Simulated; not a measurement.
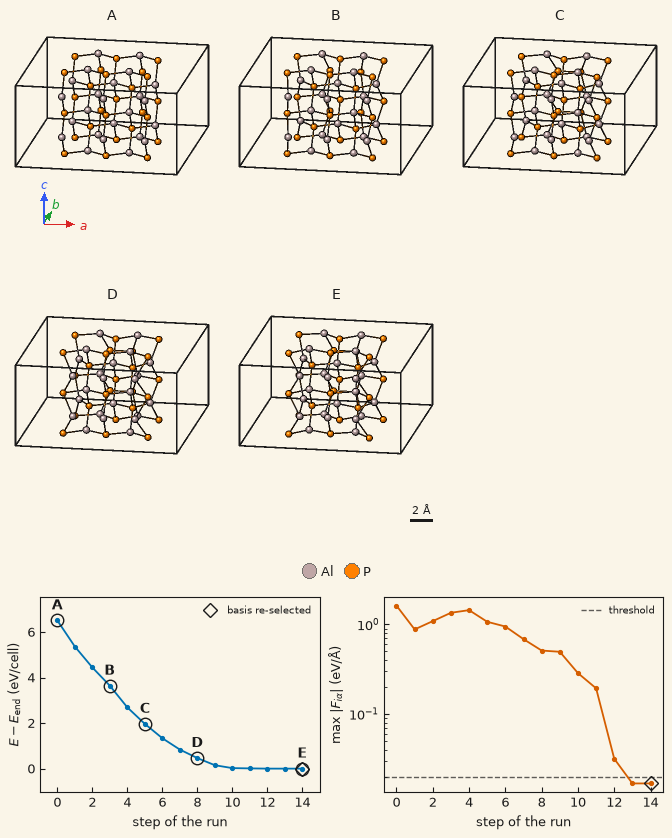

Frames of a relaxation of a wire of composition AlP, marked on the history of the run. The picture is a ball-and-stick view of the 2 repeat of the cell, with the vacuum cut short (origin shifted), seen slightly off an axis.

Case: wire along [1 1 0], 20 atoms a period.

The calculation used DFT PBE, scalar-relativistic, plane waves, PAW. (plane-wave cutoff 420 eV; k-point mesh 1 × 1 × 9; occupations gaussian; smearing width 0.05 eV; collinear spin; cell relaxed at fixed a, b, alpha, beta, gamma; force threshold 0.02 eV/Å; at most 45 steps)

Q: Describe the path.

A: The energy falls by 6.505 eV per cell of the calculation in 13 accepted moves (14 points after the start). The largest force component goes from 1.6 to 0.017 eV/Å. The SCF was repeated once at an unchanged geometry on a basis and grid sized afresh for the cell, which shifted the energy by 0.2 meV per cell of the calculation at most. The largest moves relative to the centre of the atoms, 1.29 Å, are those of Al atoms. By element the largest moves are Al 1.29 Å, P 0.94 Å. Along the periodic axis the drawn cell goes c 7.788 → 7.766 Å (−0.3 %). Near-neighbour distances that change, for instance: P–P 3.894 → 2.130 Å, Al–P 2.385 → 2.336 Å, Al–P 2.385 → 2.416 Å, Al–P 2.385 → 2.357 Å. New bonds form, among them: P–P (3.89 → 2.13 Å). Among the angles between lasting bonds that change: Al–P–Al 109.5° → 82.9°, Al–P–Al 109.5° → 85.5°, Al–P–Al 109.5° → 130.9°. The program noted that the starting moments weren't kept. The run may lie on a higher electronic state than the lowest, so the end point isn't shown to be the ground-state structure. From step 0 to 3: P atoms move most (0.51 Å), energy −2.867 eV per cell of the calculation. From step 3 to 5: P atoms move most (0.39 Å), energy −1.676 eV per cell of the calculation. From step 5 to 8: Al atoms move most (0.59 Å), energy −1.502 eV per cell of the calculation. From step 8 to 14: P atoms move most (0.34 Å), energy −0.462 eV per cell of the calculation.

Timing: the PBE cell relaxation behind this (20 atoms in its input) took 18 min of wall time on 4 threads of Arm Neoverse V2, with a peak memory of 2.9 GiB. The command was `dft run input.yaml --threads 4 --pin off --max-ram 11264MiB --backend cpu --events-out ev --progress --plain --runs-dir out`. The host was shared, and the program was a development build.
